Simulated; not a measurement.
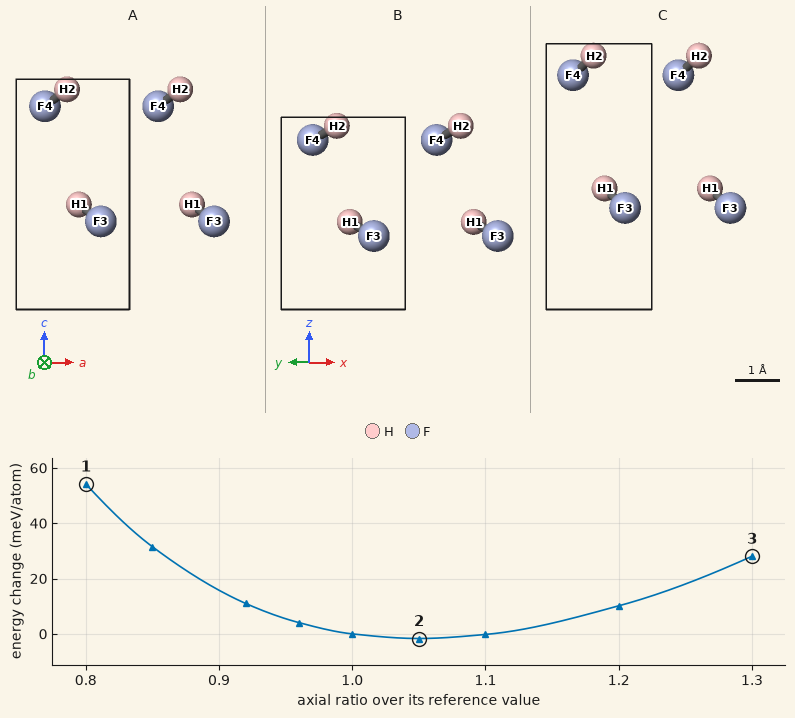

A crystal of HF (Cmc2_1): the ratio of the cell's length along z to its lengths across, counted as 1 for the reference, is changed at fixed volume (a c/a path), with the atoms kept at their fractional coordinates. x, y and z are the Cartesian axes of the input. The frames are shuffled; the numbered points of the plot belong to them. A ball-and-stick model of the cell of the calculation, repeated 2 × 2 × 1 with one cell outlined, seen along the b axis.

Computed with DFT LDA, scalar-relativistic, plane waves, PAW. Settings: plane-wave cutoff 420 eV; k-point mesh 10 × 10 × 6; occupations gaussian; smearing width 0.05 eV; no spin polarisation. Energies (free energies at the smearing named) are counted from the cell as listed in its source, which wasn't relaxed.

### Which frame belongs to which numbered point?

Point 1 is frame B (the relative ratio 0.80, 54.2 meV/atom); 2 is frame A (the relative ratio 1.05, −1.7 meV/atom); 3 is frame C (the relative ratio 1.30, 28.1 meV/atom). The lowest computed point lies at the relative ratio 1.05 (−1.7 meV/atom). The unrelaxed reference is under a pressure of −3.0 GPa. The distortion keeps the space group Cmc2_1. At the relative ratio 1.30 the cell of the drawing goes a 2.787 → 2.553 Å, b 2.787 → 2.553 Å, c 5.181 → 6.171 Å.

Cost: 9 of the runs behind this (LDA single point; inputs of 4 atoms) took 3.5 to 4.1 s of wall time each (median 3.7 s), on one thread (processor not recorded). The program was a development build.
